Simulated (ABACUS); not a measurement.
## MgAu: 7 runs along one coordinate

System: MgAu (Pm-3m, 2 atoms in the cell).
Method: Kohn-Sham DFT of a periodic cell, PBE, PseudoDojo NC SR 0.4.1 PBE standard, no spin polarisation (ABACUS 3.10.1).

The 7 runs differ only in the geometry, by an even scaling of the cell at fixed fractional positions. The structure derives from an entry of the Crystallography Open Database.

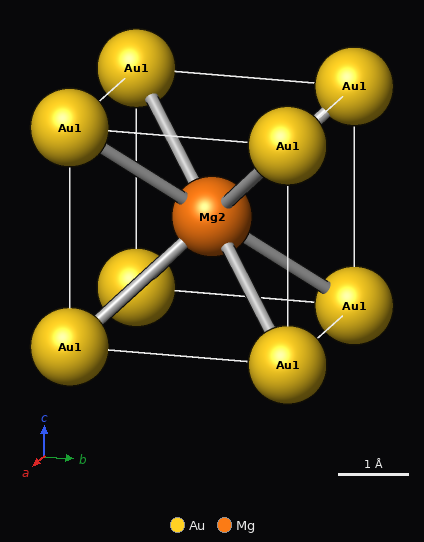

Figure 1. The structure of run 4 (ball-and-stick view of the cell of the calculation, seen slightly off an axis; atoms are numbered from 1 in the order of the input).

### Input file of run 4
```
INPUT_PARAMETERS
suffix              MgAu
calculation         scf
basis_type          pw
pseudo_dir          ./
symmetry            1
dft_functional      pbe
ecutwfc             84
pseudo_rcut         10
nspin               1
nbands              19
ks_solver           dav
smearing_method     fd
smearing_sigma      0.00367493
scf_thr             1e-08
scf_nmax            100
mixing_type         broyden
mixing_beta         0.7
cal_force           1
cal_stress          1
kpar                4
```

### File STRU of run 4
```
ATOMIC_SPECIES
Au 196.9666 Au.upf
Mg 24.3050 Mg.upf

LATTICE_CONSTANT
1.8897261246

LATTICE_VECTORS
3.2590000000 0.0000000000 0.0000000000
0.0000000000 3.2590000000 0.0000000000
0.0000000000 0.0000000000 3.2590000000

ATOMIC_POSITIONS
Direct

Au
0.0
1
0.0000000000 0.0000000000 0.0000000000 1 1 1

Mg
0.0
1
0.5000000000 0.5000000000 0.5000000000 1 1 1
```

### File KPT of run 4
```
K_POINTS
0
Gamma
8 8 8 0 0 0
```

Command:
```bash
OMP_NUM_THREADS=1 mpirun -np 4 abacus > log
```

Run 6 differs from it as follows:
```diff
-3.2590000000 0.0000000000 0.0000000000
-0.0000000000 3.2590000000 0.0000000000
-0.0000000000 0.0000000000 3.2590000000
+3.3018864970 0.0000000000 0.0000000000
+0.0000000000 3.3018864970 0.0000000000
+0.0000000000 0.0000000000 3.3018864970
```

### Results, with one run withheld

| run | volume per atom (Å³) | free energy per atom, from the lowest run given (meV) | pressure (GPa) |
| --- | --- | --- | --- |
| 1 | 16.269 | 58.82 | 11.35 |
| 2 | 16.615 | 37.18 | 8.67 |
| 3 | 16.961 | 21.00 | 6.29 |
| 4 | 17.307 | 9.69 | 4.17 |
| 5 | 17.653 | 2.81 | 2.28 |
| 6 | 17.999 | ? | ? |
| 7 | 18.345 | 0.00 | −0.91 |

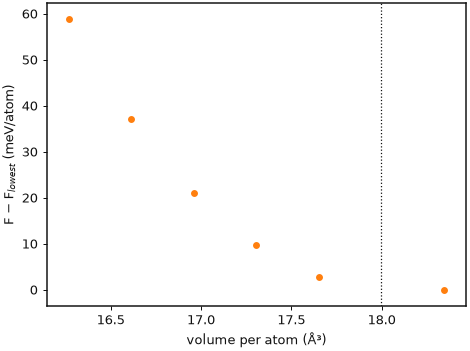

Figure 2. Free energy per atom of the runs given; the dotted line marks run 6.

Fit the runs given and predict run 6.

A cubic polynomial in V^(−2/3) (the Birch–Murnaghan form), fitted to the 6 runs given, misses them by at most 0.04 meV per atom. With x = V^(−2/3) − 0.15026 Å⁻², it reads F = 13.686 + 5347.8 x + 5.1252e+05 x² + 2.0713e+06 x³ (meV per atom). At run 6 it gives −0.31 meV per atom, and the run itself gives −0.32. The slope of the fit gives a pressure −dF/dV of 0.61 GPa there, and the run prints 0.59 GPa. The fit has its minimum at 18.136 Å³ per atom, where V d²F/dV² gives 78.9 GPa: the bulk modulus at this level, since symmetry fixes the shape and the positions.

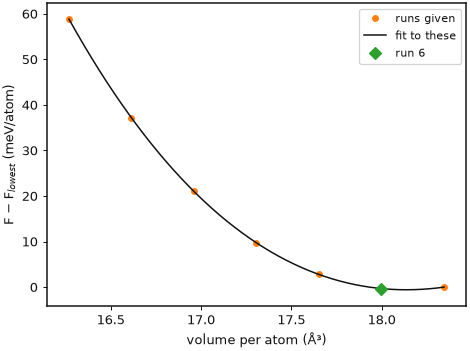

Figure 3. The fit and the withheld run.

### Some lines of the output (run 6)
```
[...]
                          Volume (Bohr^3) = 242.931
                             Volume (A^3) = 35.9986
 E_Fermi        1.0240115665         13.9323921219
 E_Fermi        0.9743767766         13.2570761611
 E_Fermi        0.9921501173         13.4988948661
 E_Fermi        0.9918990864         13.4954794162
 E_Fermi        0.9914505312         13.4893765090
 E_Fermi        0.9915236220         13.4903709604
 E_KS(sigma->0) -415.2798131229      -5650.1717228466
 E_Fermi        0.9914916006         13.4899352869
 final etot is -5650.1768529 eV
 EFERMI = 13.489935287 eV
 TOTAL-PRESSURE: 5.943058 KBAR
 !FINAL_ETOT_IS -5650.1768529109085648 eV
```

Notes: Spin–orbit coupling is left out, which matters for Au.

Cost: 7 timed runs behind this (PBE equation of state; inputs of 2 atoms) took 8.3 to 13 s of wall time each (median 8.7 s), on 4 MPI ranks of Intel Xeon Platinum 8259CL (Skylake/Cascade Lake). The hosts were shared with other jobs, which can slow a run.
